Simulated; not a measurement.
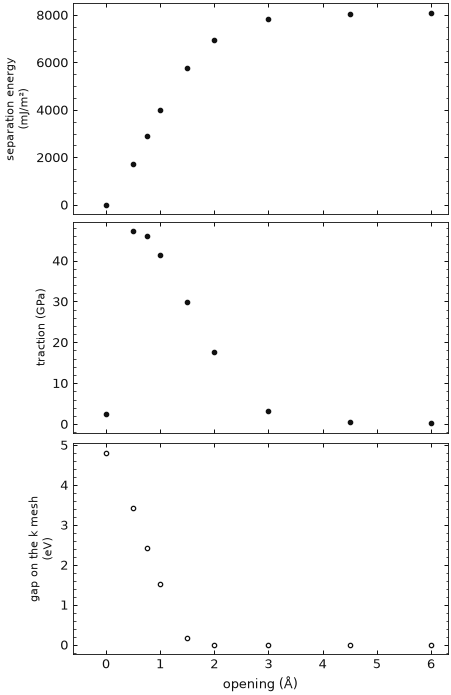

The plot gives the computed separation energy, traction and gap on the k mesh against opening for AlN, space group P6_3mc (No. 186).

The given structure:
```
CELL_PARAMETERS angstrom
-3.11100 0.00000 0.00000
-1.55550 -2.69421 0.00000
0.00000 0.00000 9.95600
ATOMIC_POSITIONS crystal
Al 0.33333 0.33333 0.90375
Al 0.33333 0.33333 0.40375
Al 0.66667 0.66667 0.15375
Al 0.66667 0.66667 0.65375
N 0.33333 0.33333 0.09625
N 0.33333 0.33333 0.59625
N 0.66667 0.66667 0.34625
N 0.66667 0.66667 0.84625
```

Computed with an electronic-structure code: rigid opening of a crystal across a plane by lengthening cell vector c along the normal, one cut a cell, unrelaxed, by plane-wave density functional theory with PAW datasets, free energies less that of the undisturbed cell; scalar-relativistic. Level: r2SCAN, no spin polarisation.

- wave cutoff: 500 eV
- k mesh: 8×8×3
- occupations: Gaussian
- smearing width: 0.05 eV
- k shift: (0, 0, 0) (mesh steps)
- start: as given
- height of the cut: 0 (fraction of cell vector c)

The points at opening −0.30 Å, −0.15 Å and 0.25 Å are left out of the plot. What values does the calculation give there?

| opening (Å) | separation energy (mJ/m²) | traction (GPa) | gap on the k mesh (eV) |
| --- | --- | --- | --- |
| −0.30 | 1773.1 | −154 | 4.995 |
| −0.15 | 318.2 | −51 | 4.905 |
| 0.25 | 604.2 | 39 | 4.428 |

Caveats: gap closes along the scan on a mesh chosen for the insulator; odd k mesh can miss points on the zone edge; reference crystal is not relaxed.

Timing: 12 of the runs behind this (r2SCAN single point; inputs of 8 atoms) took 4.5 to 16 s of wall time each (median 7.7 s), on 2 threads of Intel Xeon at 2.5 GHz (Skylake/Cascade Lake) or Intel Xeon at 2.7 GHz. Launch command: `dft run input.yaml --threads 2 --pin off --max-ram 5120MiB --backend cpu --events-out ev --progress --plain --runs-dir out`. The hosts were shared, so the times are rough. The program was a development build.
